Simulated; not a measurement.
## HfO2: geometry relaxation (part 3 of 3)

Continued. System: HfO2 (slab, 36 atoms in the cell). Method: DFT PBE+D3(BJ), scalar-relativistic, plane waves, PAW, no spin polarisation; cutoff 420 eV, 3×3×1 k-mesh, Gaussian smearing of 0.05 eV. The structure derives from an entry of the Crystallography Open Database. The input holds or restrains some coordinates. It belongs to a series of runs on one base structure; here: clean slab, lower planes held.

## Output, continued
```
  k-point 2: bands = ["-59.1735", "-59.1735", "-59.1735", "-59.1689", "-59.1061", "-59.1061", "-59.1061", "-59.1014", "-59.0141", "-59.0141", ... 64 levels left out ..., "-9.1005", "-9.1005", "-9.0965", "-9.0927", "-9.0927", "-9.0927", "-9.0910", "-9.0883", "-9.0883", "-9.0883", "-9.0666", "-9.0666", "-9.0666", "-9.0630", "-9.0630", "-9.0630", "-9.0468", "-9.0449", "-9.0235", "-9.0199", "-9.0053", "-9.0053", "-9.0053", "-8.9915", "-8.9915", "-8.9915", "-8.9894", "-8.9859", "-8.9847",
      "-8.9847", "-8.9847", "-8.9804", "-8.9804", "-8.9804", "-8.9755", "-8.9755", "-8.9755", "-8.9681", "-8.9673", "-8.9673", "-8.9673", "-8.9609", "-8.9596", "-8.9596", "-8.9596", "-8.9572", "-8.9566", "-8.9526", "-8.9512", "-8.9512", "-8.9512", "-8.9401", "-8.9401", "-8.9401", "-8.9321", "-8.9282", "-8.9271", "-8.9271", "-8.9271", "-8.9271", "-8.9252", "-8.9252", "-8.9252", "-8.9118", "-8.9118", "-8.9118", "-8.9065", "-8.9065", "-8.9065",
      "-8.8999", "-8.8999", "-8.8999", "-8.8866", "-8.8865", "-8.8732", "-8.8684", "-8.8561", "-8.8561", "-8.8561", "-8.8286", "-8.8286", "-8.8286", "-3.2046", "-3.1526", "-3.0564", "-2.9735", "-2.9735", "-2.9735", "-2.8448", "-2.8448", "-2.8448", "-2.7184", "-2.7184", "-2.7184", "-2.5254", "-2.5254", "-2.5254", "-2.1931", "-2.0671", "-1.9373", "-1.9373", "-1.9373", "-1.7487", "-1.7487", "-1.7487", "-1.5363", "-1.3956", "-1.3956", "-1.3956",
      "-1.3313", "-1.2180", "-1.2180", "-1.2180", "-1.0629", "-1.0629", "-1.0629", "-0.9198", "-0.8410", "-0.4230", "-0.4230", "-0.4230", "-0.3129", "-0.3129", "-0.3129", "0.1279", "0.1433", "0.1866", "0.1866", "0.1866", "0.3347", "0.3602", "0.6390", "0.6390", "0.6390", "0.8345", "0.8345", "0.8345", "1.0607", "1.0607", "1.0607", "1.1699", "1.2004", "1.2053", "1.2053", "1.2053", "1.2199", "1.2533", "1.3203", "1.3203",
      "1.3203", "1.3923", "1.6626", "1.6626", "1.6626", "6.3810", "6.3810", "6.3810", "6.4051", "6.4205", "6.4635", "6.4635", "6.4635", "6.6658", "6.6658", "6.6658", "6.8144", "6.8280", "6.8280", "6.8280", "6.8798", "6.8798", "6.8798", "7.0656", "7.0656", "7.0656", "7.1954", "7.2185", "7.2185", "7.2185", "7.2323", "7.2851", "7.5679", "7.6847", "7.6847", "7.6847", "7.8289", "9.0711", "9.0711", "9.0711",
      "9.1822", "9.3809", "9.4231", "9.4654", "9.4654", "9.4654", "9.4738", "9.4738", "9.4738", "9.5207", "9.5653"]
--- Relaxed structure (5 steps of the walk, 5 accepted, 0 SCFs on fresh bases) ---
  F+E_penalty+E_count = -202338.50108631 eV   max|allowed force component| = 1.643e-3 eV/Å
  atoms:
    - { symbol: O, position: [0.5, 0.49999999999999994, 0.3430226084] }
    - { symbol: O, position: [0.5, 0.0, 0.3430226084] }
    - { symbol: O, position: [0.0, 0.49999999999999994, 0.3430226084] }
    - { symbol: O, position: [0.0, 0.0, 0.3430226084] }
    - { symbol: Hf, position: [0.33333333333333337, 0.16666666666666663, 0.3744180868] }
    - { symbol: Hf, position: [0.3333333333333333, 0.6666666666666665, 0.3744180868] }
    - { symbol: Hf, position: [0.8333333333333334, 0.16666666666666663, 0.3744180868] }
    - { symbol: Hf, position: [0.8333333333333333, 0.6666666666666665, 0.3744180868] }
    - { symbol: O, position: [0.6666666666666666, 0.3333333333333333, 0.40581356510000005] }
    - { symbol: O, position: [0.6666666666666667, 0.8333333333333334, 0.40581356510000005] }
    - { symbol: O, position: [0.16666666666666666, 0.3333333333333333, 0.40581356510000005] }
    - { symbol: O, position: [0.16666666666666669, 0.8333333333333333, 0.40581356510000005] }
    - { symbol: O, position: [0.8333333333333333, 0.6666666666666665, 0.46860452170000005] }
    - { symbol: O, position: [0.8333333333333334, 0.16666666666666663, 0.46860452170000005] }
    - { symbol: O, position: [0.3333333333333333, 0.6666666666666665, 0.46860452170000005] }
    - { symbol: O, position: [0.33333333333333337, 0.16666666666666663, 0.46860452170000005] }
    - { symbol: Hf, position: [0.6666666666666666, 0.3333333333333333, 0.4996968072985934] }
    - { symbol: Hf, position: [0.6666666666666667, 0.8333333333333334, 0.4996968072985934] }
    - { symbol: Hf, position: [0.16666666666666666, 0.3333333333333333, 0.4996968072985934] }
    - { symbol: Hf, position: [0.16666666666666669, 0.8333333333333333, 0.4996968072985934] }
    - { symbol: O, position: [0.0, 0.49999999999999994, 0.531593075268022] }
    - { symbol: O, position: [1.3724796178988082e-20, -5.489918471666479e-20, 0.531593075268022] }
    - { symbol: O, position: [0.5, 0.49999999999999994, 0.531593075268022] }
    - { symbol: O, position: [0.5, -5.489918440575849e-20, 0.531593075268022] }
    - { symbol: O, position: [0.16666666666666669, 0.8333333333333333, 0.5921800869491334] }
    - { symbol: O, position: [0.16666666666666666, 0.3333333333333333, 0.5921800869491334] }
    - { symbol: O, position: [0.6666666666666667, 0.8333333333333334, 0.5921800869491334] }
    - { symbol: O, position: [0.6666666666666666, 0.3333333333333333, 0.5921800869491334] }
    - { symbol: Hf, position: [0.0, 0.49999999999999994, 0.6237346602233118] }
    - { symbol: Hf, position: [-1.2830748796356177e-19, 5.132299518598611e-19, 0.6237346602233118] }
    - { symbol: Hf, position: [0.5, 0.49999999999999994, 0.6237346602233118] }
    - { symbol: Hf, position: [0.5, 5.132299520474063e-19, 0.6237346602233118] }
    - { symbol: O, position: [0.3333333333333333, 0.6666666666666665, 0.6578726693231902] }
    - { symbol: O, position: [0.33333333333333337, 0.16666666666666663, 0.6578726693231902] }
    - { symbol: O, position: [0.8333333333333333, 0.6666666666666665, 0.6578726693231902] }
    - { symbol: O, position: [0.8333333333333334, 0.16666666666666663, 0.6578726693231902] }
```

## Trajectory as extended XYZ (Å, eV, eV/Å), 3 of the 5 frames kept, from step=1 to step=5
```
36
Lattice="7.1741 0.0000 0.0000 -3.5871 6.2130 0.0000 0.0000 0.0000 23.3221" Properties=species:S:1:pos:R:3:forces:R:3 step=1 energy=-202338.35414
O     1.7935    3.1065    8.0000    0.0000   0.0000  -0.6950
O     3.5871    0.0000    8.0000    0.0000   0.0000  -0.6950
O    -1.7935    3.1065    8.0000    0.0000   0.0000  -0.6950
O     0.0000    0.0000    8.0000    0.0000   0.0000  -0.6950
Hf    1.7935    1.0355    8.7322    0.0000   0.0000   0.9165
Hf    0.0000    4.1420    8.7322    0.0000   0.0000   0.9165
Hf    5.3806    1.0355    8.7322    0.0000   0.0000   0.9165
Hf    3.5871    4.1420    8.7322    0.0000   0.0000   0.9165
O     3.5871    2.0710    9.4644    0.0000   0.0000   0.3488
O     1.7935    5.1775    9.4644    0.0000   0.0000   0.3488
O     0.0000    2.0710    9.4644    0.0000   0.0000   0.3488
O    -1.7935    5.1775    9.4644    0.0000   0.0000   0.3488
O     3.5871    4.1420   10.9288    0.0000   0.0000  -0.4216
O     5.3806    1.0355   10.9288    0.0000   0.0000  -0.4216
O     0.0000    4.1420   10.9288    0.0000   0.0000  -0.4216
O     1.7935    1.0355   10.9288    0.0000   0.0000  -0.4216
Hf    3.5871    2.0710   11.6610    0.0000   0.0000   0.0000
Hf    1.7935    5.1775   11.6610    0.0000   0.0000   0.0000
Hf    0.0000    2.0710   11.6610    0.0000   0.0000   0.0000
Hf   -1.7935    5.1775   11.6610    0.0000   0.0000   0.0000
O    -1.7935    3.1065   12.3932    0.0000   0.0000   0.4216
O     0.0000    0.0000   12.3932    0.0000   0.0000   0.4216
O     1.7935    3.1065   12.3932    0.0000   0.0000   0.4216
O     3.5871    0.0000   12.3932    0.0000   0.0000   0.4216
O    -1.7935    5.1775   13.8577    0.0000   0.0000  -0.3488
O     0.0000    2.0710   13.8577    0.0000   0.0000  -0.3488
O     1.7935    5.1775   13.8577    0.0000   0.0000  -0.3488
O     3.5871    2.0710   13.8577    0.0000   0.0000  -0.3488
Hf   -1.7935    3.1065   14.5899    0.0000   0.0000  -0.9165
Hf    0.0000    0.0000   14.5899    0.0000   0.0000  -0.9165
Hf    1.7935    3.1065   14.5899    0.0000   0.0000  -0.9165
Hf    3.5871    0.0000   14.5899    0.0000   0.0000  -0.9165
O     0.0000    4.1420   15.3221    0.0000   0.0000   0.6950
O     1.7935    1.0355   15.3221    0.0000   0.0000   0.6950
O     3.5871    4.1420   15.3221    0.0000   0.0000   0.6950
O     5.3806    1.0355   15.3221    0.0000   0.0000   0.6950
36
Lattice="7.1741 0.0000 0.0000 -3.5871 6.2130 0.0000 0.0000 0.0000 23.3221" Properties=species:S:1:pos:R:3:forces:R:3 step=3 energy=-202338.49661
O     1.7935    3.1065    8.0000    0.0000   0.0000  -0.6914
O     3.5871    0.0000    8.0000    0.0000   0.0000  -0.6914
O    -1.7935    3.1065    8.0000    0.0000   0.0000  -0.6914
O     0.0000    0.0000    8.0000    0.0000   0.0000  -0.6914
Hf    1.7935    1.0355    8.7322    0.0000   0.0000   0.9057
Hf    0.0000    4.1420    8.7322    0.0000   0.0000   0.9057
Hf    5.3806    1.0355    8.7322    0.0000   0.0000   0.9057
Hf    3.5871    4.1420    8.7322    0.0000   0.0000   0.9057
O     3.5871    2.0710    9.4644    0.0000   0.0000   0.2563
O     1.7935    5.1775    9.4644    0.0000   0.0000   0.2563
O     0.0000    2.0710    9.4644    0.0000   0.0000   0.2563
O    -1.7935    5.1775    9.4644    0.0000   0.0000   0.2563
O     3.5871    4.1420   10.9288    0.0000   0.0000  -0.4779
O     5.3806    1.0355   10.9288    0.0000   0.0000  -0.4779
O     0.0000    4.1420   10.9288    0.0000   0.0000  -0.4779
O     1.7935    1.0355   10.9288    0.0000   0.0000  -0.4779
Hf    3.5871    2.0710   11.6531    0.0000   0.0000   0.0855
Hf    1.7935    5.1775   11.6531    0.0000   0.0000   0.0855
Hf    0.0000    2.0710   11.6531    0.0000   0.0000   0.0855
Hf   -1.7935    5.1775   11.6531    0.0000   0.0000   0.0855
O    -1.7935    3.1065   12.3964    0.0000   0.0000   0.0850
O     0.0000    0.0000   12.3964    0.0000   0.0000   0.0850
O     1.7935    3.1065   12.3964    0.0000   0.0000   0.0850
O     3.5871    0.0000   12.3964    0.0000   0.0000   0.0850
O    -1.7935    5.1775   13.8228    0.0000   0.0000  -0.0830
O     0.0000    2.0710   13.8228    0.0000   0.0000  -0.0830
O     1.7935    5.1775   13.8228    0.0000   0.0000  -0.0830
O     3.5871    2.0710   13.8228    0.0000   0.0000  -0.0830
Hf   -1.7935    3.1065   14.5582    0.0000   0.0000  -0.0524
Hf    0.0000    0.0000   14.5582    0.0000   0.0000  -0.0524
Hf    1.7935    3.1065   14.5582    0.0000   0.0000  -0.0524
Hf    3.5871    0.0000   14.5582    0.0000   0.0000  -0.0524
O     0.0000    4.1420   15.3582    0.0000   0.0000  -0.0281
O     1.7935    1.0355   15.3582    0.0000   0.0000  -0.0281
O     3.5871    4.1420   15.3582    0.0000   0.0000  -0.0281
O     5.3806    1.0355   15.3582    0.0000   0.0000  -0.0281
36
Lattice="7.1741 0.0000 0.0000 -3.5871 6.2130 0.0000 0.0000 0.0000 23.3221" Properties=species:S:1:pos:R:3:forces:R:3 step=5 energy=-202338.50109
O     1.7935    3.1065    8.0000    0.0000   0.0000  -0.6923
O     3.5871    0.0000    8.0000    0.0000   0.0000  -0.6923
O    -1.7935    3.1065    8.0000    0.0000   0.0000  -0.6923
O     0.0000    0.0000    8.0000    0.0000   0.0000  -0.6923
Hf    1.7935    1.0355    8.7322    0.0000   0.0000   0.8989
Hf    0.0000    4.1420    8.7322    0.0000   0.0000   0.8989
Hf    5.3806    1.0355    8.7322    0.0000   0.0000   0.8989
Hf    3.5871    4.1420    8.7322    0.0000   0.0000   0.8989
O     3.5871    2.0710    9.4644    0.0000   0.0000   0.2463
O     1.7935    5.1775    9.4644    0.0000   0.0000   0.2463
O     0.0000    2.0710    9.4644    0.0000   0.0000   0.2463
O    -1.7935    5.1775    9.4644    0.0000   0.0000   0.2463
O     3.5871    4.1420   10.9288    0.0000   0.0000  -0.4522
O     5.3806    1.0355   10.9288    0.0000   0.0000  -0.4522
O     0.0000    4.1420   10.9288    0.0000   0.0000  -0.4522
O     1.7935    1.0355   10.9288    0.0000   0.0000  -0.4522
Hf    3.5871    2.0710   11.6540    0.0000   0.0000  -0.0013
Hf    1.7935    5.1775   11.6540    0.0000   0.0000  -0.0013
Hf    0.0000    2.0710   11.6540    0.0000   0.0000  -0.0013
Hf   -1.7935    5.1775   11.6540    0.0000   0.0000  -0.0013
O    -1.7935    3.1065   12.3979    0.0000   0.0000   0.0004
O     0.0000    0.0000   12.3979    0.0000   0.0000   0.0004
O     1.7935    3.1065   12.3979    0.0000   0.0000   0.0004
O     3.5871    0.0000   12.3979    0.0000   0.0000   0.0004
O    -1.7935    5.1775   13.8109    0.0000   0.0000   0.0016
O     0.0000    2.0710   13.8109    0.0000   0.0000   0.0016
O     1.7935    5.1775   13.8109    0.0000   0.0000   0.0016
O     3.5871    2.0710   13.8109    0.0000   0.0000   0.0016
Hf   -1.7935    3.1065   14.5468    0.0000   0.0000  -0.0011
Hf    0.0000    0.0000   14.5468    0.0000   0.0000  -0.0011
Hf    1.7935    3.1065   14.5468    0.0000   0.0000  -0.0011
Hf    3.5871    0.0000   14.5468    0.0000   0.0000  -0.0011
O     0.0000    4.1420   15.3430    0.0000   0.0000  -0.0002
O     1.7935    1.0355   15.3430    0.0000   0.0000  -0.0002
O     3.5871    4.1420   15.3430    0.0000   0.0000  -0.0002
O     5.3806    1.0355   15.3430    0.0000   0.0000  -0.0002
```

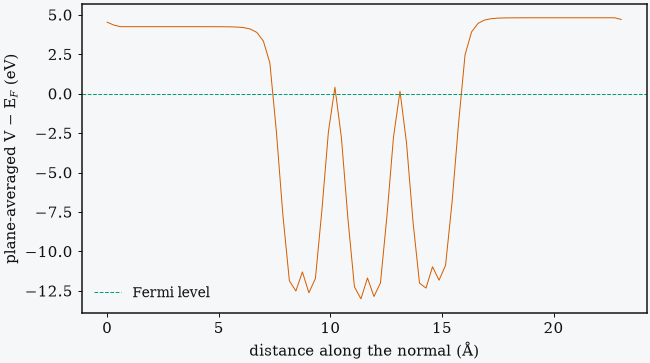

Figure 1. Plane average of the electrostatic potential energy of an electron across the cell, from the Fermi level. The vacuum level lies 4.81 eV above the Fermi level on the upper side and 4.25 eV on the lower.

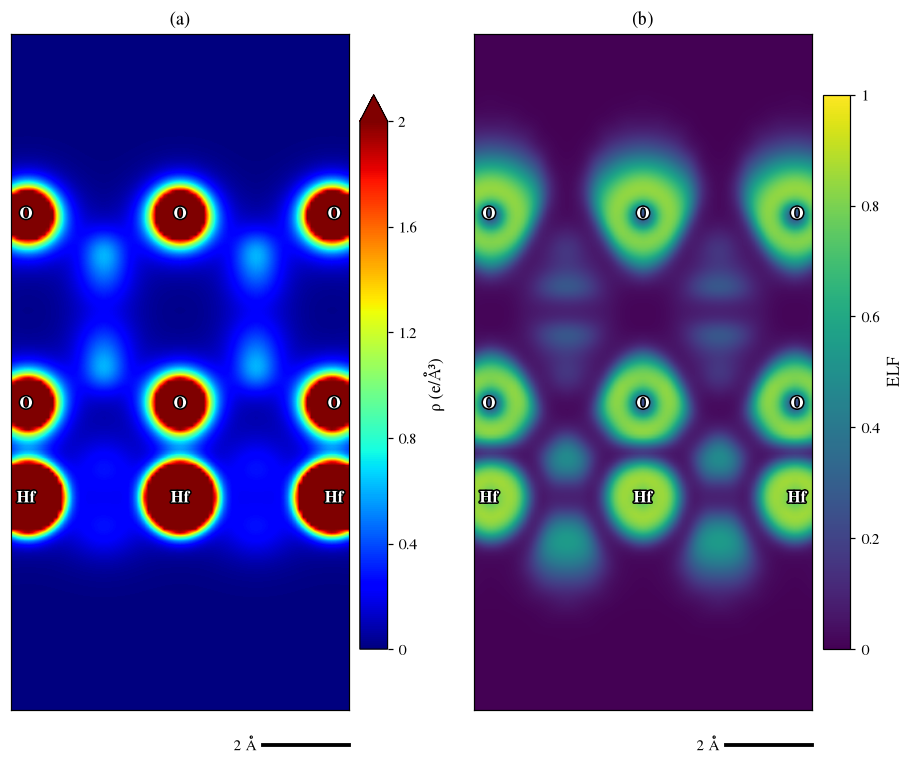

Figure 2. (a) valence electron density; (b) electron localisation function on the (100) plane of the calculation cell, a cut from vacuum to vacuum. Atoms in the plane: Hf and O. Hf–O (2.20 Å): ρ at the midpoint is about 0.57 e/Å³; the ELF is about 0.20 at the midpoint. The density dies away to nearly zero in the vacuum. The strong features right at Hf lie inside the PAW spheres (semicore, d or f shells) and say nothing about bonding. The plotted fields are those of the smooth pseudo-waves, so they aren't physical inside the PAW spheres.

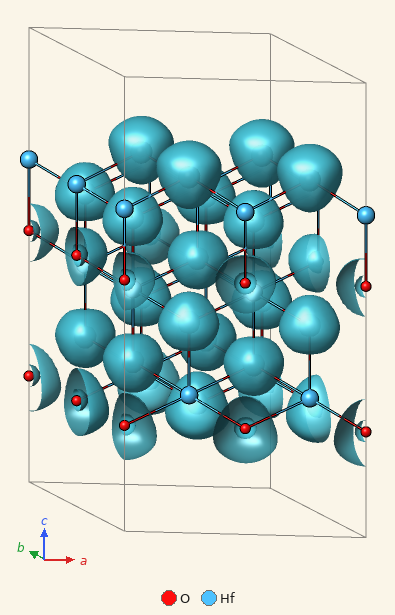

Figure 3. Isosurface of the electron localisation function at 0.65 (cyan), seen slightly off an axis. Only the valence region is drawn (cores and ρ < 0.01 e/Å³ removed). Sticks mark near contacts. Along the contacts the grid gives the following. Hf–O (2.15 Å): the ELF is about 0.20 at the midpoint. Hf–O (2.19 Å): the ELF peaks at about 0.85 in the valence shell of O, 0.6 Å from its nucleus, and drops to about 0.15 between the two atoms.

## Results in brief

- outcome: converged under the restraints of the input
- electrons treated: 456
- free energy: −202338.5011 eV
- vacuum level above the Fermi level, top face: 4.81 eV
- vacuum level above the Fermi level, bottom face: 4.25 eV
- Fermi energy: 3.929 eV
- gap on the k-point mesh: 4.19 eV
- final volume: 1039.53 Å³
- vacuum level above the Fermi level (upper face): 4.81 eV
- largest force (length of the vector) at the end, held atoms and coordinates included: 0.899 eV/Å
- wall time: 85 s (CPU time 5.5 min)
- peak memory: 3.5 GiB

## Remarks

Warnings of the run: the exchange-correlation potential is rough where the density is thin. Spin–orbit coupling is left out, which matters for Hf.
